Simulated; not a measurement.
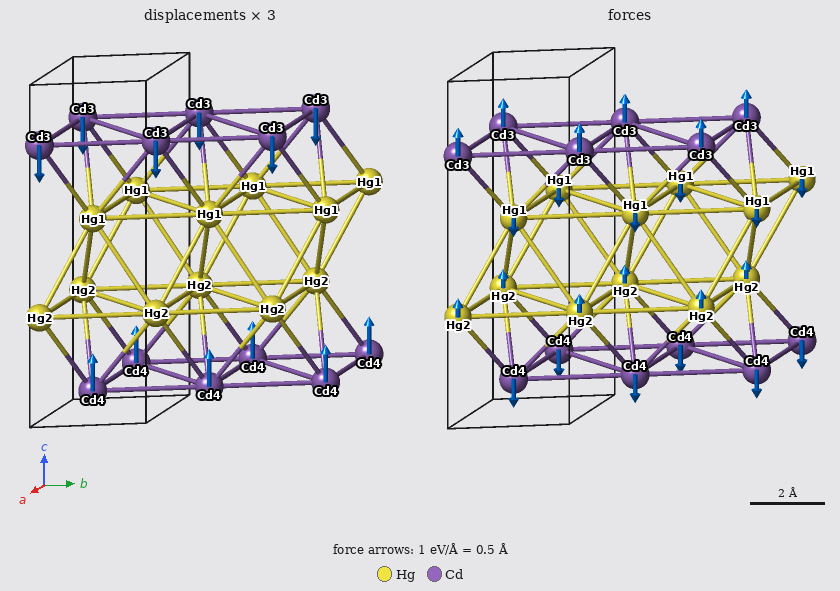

Left: a symmetric starting cell of CdHg (made from another compound by putting Hg in place of Mg), with blue arrows for the displacements applied to it (without the part that the change of the cell carries along). Right: the displaced structure with the computed forces. Besides, the cell is strained by +1.4 % along c and +4.4 % across it (volume +10.4 %). Style: ball-and-stick. Shown: the cell of the calculation, repeated 2 × 3 × 1 with one cell outlined, slightly off an axis.

These are results of an electronic-structure code, DFT PBE, scalar-relativistic, plane waves, PAW, not measurements. Set-up: plane-wave cutoff 420 eV; k-point mesh 15 × 15 × 6; occupations gaussian; smearing width 0.1 eV; no spin polarisation.

**Where do the forces point?**

Atoms are displaced by up to 0.35 Å (root mean square over those that move 0.25 Å) relative to the cell: Cd3 0.35 Å along −c, Hg1 0.03 Å along −c. No relaxation follows. The starting cell wasn't computed here and needn't be at equilibrium, so the pressure needn't be due to the change alone. The pressure is 6.1 GPa (not all of it need come from the change, since the unchanged cell can be under pressure at this level too). The principal stresses (compression positive) are 7.4 GPa along c and 5.5 GPa across it. The largest forces, 1.6 eV/Å, act on Cd3 and Cd4; on Cd3 it points along +c. The forces mostly point back along the displacements (cosine −0.79). Among the bonded contacts that change: Cd–Cd 3.038 → 3.691 Å, Cd–Hg 2.987 → 2.816 Å, Hg–Hg 3.188 → 3.327 Å, Cd–Cd 3.188 → 3.327 Å. The space group stays P-3m1 (No. 164).

Cost: the PBE single point behind this (4 atoms in its input) needed 25 s on one thread (processor not recorded). The program was a development build.
